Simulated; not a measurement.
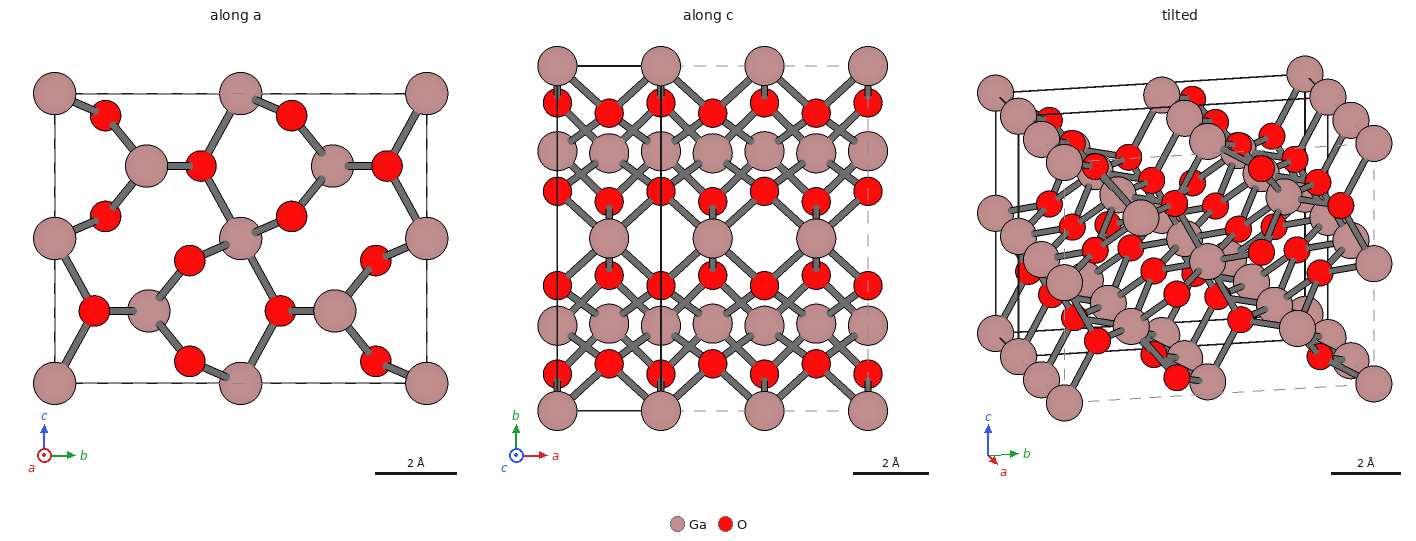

Structure drawing (ball-and-stick), viewed along the a axis, along the c axis and slightly off an axis. The conventional unit cell (solid box) is repeated to 3×1×1 cells. Cell: a = 2.773 Å, b = 9.240 Å, c = 7.197 Å, α = 90.00°, β = 90.00°, γ = 90.00°.

State composition, symmetry and coordination.

The structure is one of Ga2O3. The symmetry is that of Cmcm (No. 63), on a base-centred orthorhombic lattice. With Z = 4, the cell contains 8 Ga, 12 O. Ga bonds to six O at about 1.9 to 2.1 Å. The neighbours of O are four Ga at about 1.9 to 2.1 Å. The bonds build a three-dimensional framework.

Starting structure: a structure listed in the Materials Project. This is the structure after a relaxation with the program, DFT r2SCAN, scalar-relativistic, plane waves, PAW.

Cost: a run of the r2SCAN cell relaxation behind this (10 atoms in its input) took 6 min of wall time on 2 threads of Intel Xeon at 2.5 GHz (Skylake/Cascade Lake), with a peak memory of 1 GiB. The host was shared, so the time is rough. The program was a development build.
